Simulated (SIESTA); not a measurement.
# Rh: 7 runs along one coordinate

System: Rh (2 atoms in the cell).
Method: Kohn-Sham DFT of a periodic cell, LDA, PseudoDojo 0.4 standard, converted to PSML, no spin polarisation (SIESTA 5.4.2).

The 7 runs differ only in the geometry, by an even scaling of the cell at fixed fractional positions. The structure derives from a Materials Project entry.

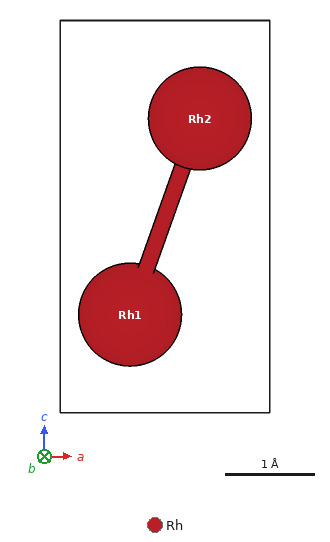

Figure 1. The structure of run 4 (ball-and-stick view of the cell of the calculation, along the b axis; atoms are numbered from 1 in the order of the input). An atom can appear more than once, as a periodic image.

### Input of run 4
```
SystemName                      Rh
SystemLabel                     Rh
NumberOfSpecies                 1
NumberOfAtoms                   2
%block ChemicalSpeciesLabel
  1  45 Rh
%endblock ChemicalSpeciesLabel

LatticeConstant                 1.0 Ang
%block LatticeVectors
     2.7309790422     0.0000000000     0.0000000000
    -1.3654895211     2.3650972278     0.0000000000
     0.0000000000     0.0000000000     4.4284890000
%endblock LatticeVectors
AtomicCoordinatesFormat         Fractional
%block AtomicCoordinatesAndAtomicSpecies
     0.3333333333     0.6666666667     0.2500000000  1  Rh
     0.6666666667     0.3333333333     0.7500000000  1  Rh
%endblock AtomicCoordinatesAndAtomicSpecies

%block kgrid.MonkhorstPack
   11   0   0  0.0
    0  11   0  0.0
    0   0   6  0.0
%endblock kgrid.MonkhorstPack
XC.Functional                   LDA
XC.Authors                      PW92
PAO.BasisSize                   DZP
PAO.EnergyShift                 0.003 Ry
Mesh.Cutoff                     800 Ry
OccupationFunction              FD
ElectronicTemperature           0.05 eV
MaxSCFIterations                120
SCF.MustConverge                false
SCF.Mixer.Method                Pulay
SCF.Mixer.Weight                0.25
SCF.Mixer.History               8
SCF.DM.Tolerance                5.0e-05
SCF.H.Tolerance                 1.0e-03 eV
WriteForces                     true
Charge.Mulliken                 end
%block PAO.Basis
  Rh 5
  n=4 0 2
    2.902 0.000
  n=5 0 2
    8.262 0.000
  n=4 1 2
    3.320 0.000
  n=5 1 1
    8.262
  n=4 2 2
    5.624 0.000
%endblock PAO.Basis
```

Command:
```bash
siesta Rh.fdf > Rh.out 2>&1
```

Run 6 differs from it as follows:
```diff
-     2.7309790422     0.0000000000     0.0000000000
-    -1.3654895211     2.3650972278     0.0000000000
-     0.0000000000     0.0000000000     4.4284890000
+     2.7669170982     0.0000000000     0.0000000000
+    -1.3834585491     2.3962204973     0.0000000000
+     0.0000000000     0.0000000000     4.4867652751
```

### Results, with one run withheld

| run | volume per atom (Å³) | free energy per atom, from the lowest run given (meV) | pressure (GPa) |
| --- | --- | --- | --- |
| 1 | 13.444 | 0.00 | 0.88 |
| 2 | 13.730 | 4.21 | −5.37 |
| 3 | 14.016 | 18.66 | −10.76 |
| 4 | 14.302 | 42.18 | −15.50 |
| 5 | 14.588 | 73.61 | −19.58 |
| 6 | 14.874 | ? | ? |
| 7 | 15.160 | 156.59 | −26.51 |

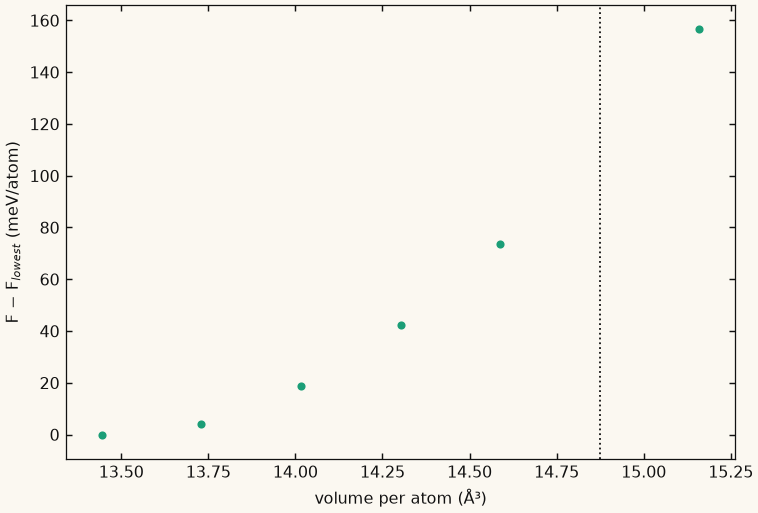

Figure 2. Free energy per atom of the runs given; the dotted line marks run 6.

Fit the runs given and predict run 6.

A cubic polynomial in V^(−2/3) (the Birch–Murnaghan form), fitted to the 6 runs given, misses them by at most 0.01 meV per atom. With x = V^(−2/3) − 0.17063 Å⁻², it reads F = 31.782 − 10638 x + 8.72e+05 x² + 2.6615e+06 x³ (meV per atom). At run 6 it gives 112.04 meV per atom, and the run itself gives 112.09. The slope of the fit gives a pressure −dF/dV of −23.32 GPa there, and the run prints −23.32 GPa. The fit has its minimum at 13.478 Å³ per atom, where V d²F/dV² gives 303 GPa. Cell shape and fractional positions are held, so this is the stiffness under even scaling; the relaxed bulk modulus wasn't computed.

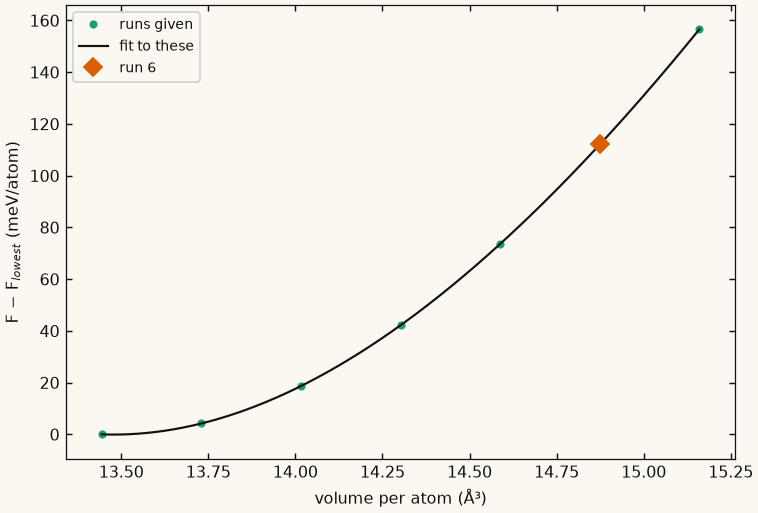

Figure 3. The fit and the withheld run.

### Some lines of the output (run 6)
```
[...]
outcell: Cell volume (Ang**3)        :     29.7479
stepf: Fermi-Dirac step function
siesta: Etot    =     -6380.600918
siesta: FreeEng =     -6380.631733
        iscf     Eharris(eV)        E_KS(eV)     FreeEng(eV)     dDmax    Ef(eV) dHmax(eV)
siesta: E_KS(eV) =            -6383.9296
siesta: E_KS - E_eggbox =     -6383.9296
siesta: Etot    =     -6383.929638
siesta: FreeEng =     -6383.961943
siesta:         Fermi =      -5.079849
siesta: Cell volume =         29.747897 Ang**3
    Orbital volume contribution        =           2.493008 eV
```

Notes: Points of doubt noted for this run: mulliken charges of long orbitals. With a small basis of atomic orbitals these values can differ much from converged plane-wave results.

Time and hardware: 7 timed runs behind this (LDA single point; inputs of 2 atoms) needed 31 to 43 s of wall time each (median 39 s), on one thread of AMD EPYC 9R45 (Zen 5). The hosts were shared with other jobs.
